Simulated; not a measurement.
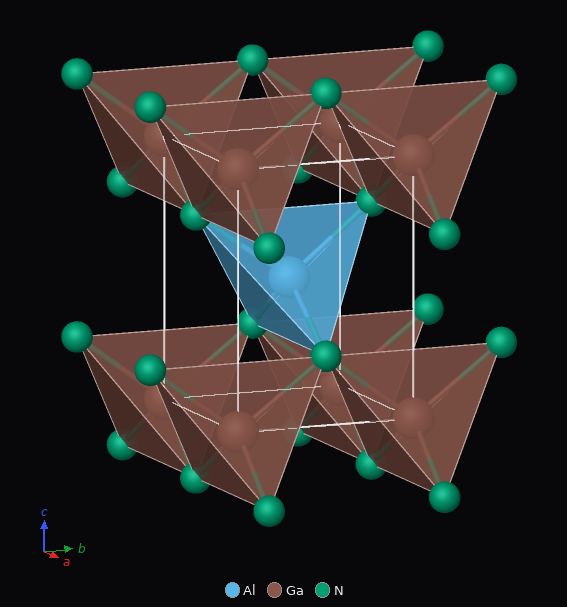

Drawn in the polyhedral manner and seen slightly off an axis. Thin lines show the unit cell, with boundary atoms drawn in all their periodic places. A few atoms beyond the faces are included.

AlGaN2, a = 3.14 Å, b = 3.14 Å, c = 4.42 Å, α = 90.00°, β = 90.00°, γ = 90.00°.

Theory: DFT r2SCAN, scalar-relativistic, plane waves, PAW. Numerical settings: a basis cut at 500 eV, k-points on an 8×8×6 grid, Gaussian smearing of 0.05 eV, no spin polarisation.

What is the band gap, if any?

Answer. An insulator at this level, with a gap of 3.24 eV on the k-mesh (the true edges may lie between mesh points, so the gap can be somewhat smaller).

Give the pressure and its sign.

Answer. The computed pressure is 1.0 GPa (compressed: it would expand). The stress isn't hydrostatic: its largest component is 4.0 GPa in size.

Starting structure: a structure listed in the Materials Project. The cell was then strained or its atoms displaced on purpose. It went into a calculation with the program.

At this level of theory the run's own cell isn't at rest (force components up to 1.9 eV/Å), so its distances can differ from those at equilibrium, the more so the softer the solid.

The r2SCAN single point behind this (4 atoms in its input) needed 61 s (wall time) on one thread of Intel Xeon at 2.5 GHz (Skylake/Cascade Lake), with a peak memory of 0.59 GiB. Command: `dft run input.yaml --threads 1 --pin off --max-ram 2560MiB --backend cpu --events-out ev --progress --plain --runs-dir out`. The host was shared, and the program was a development build.
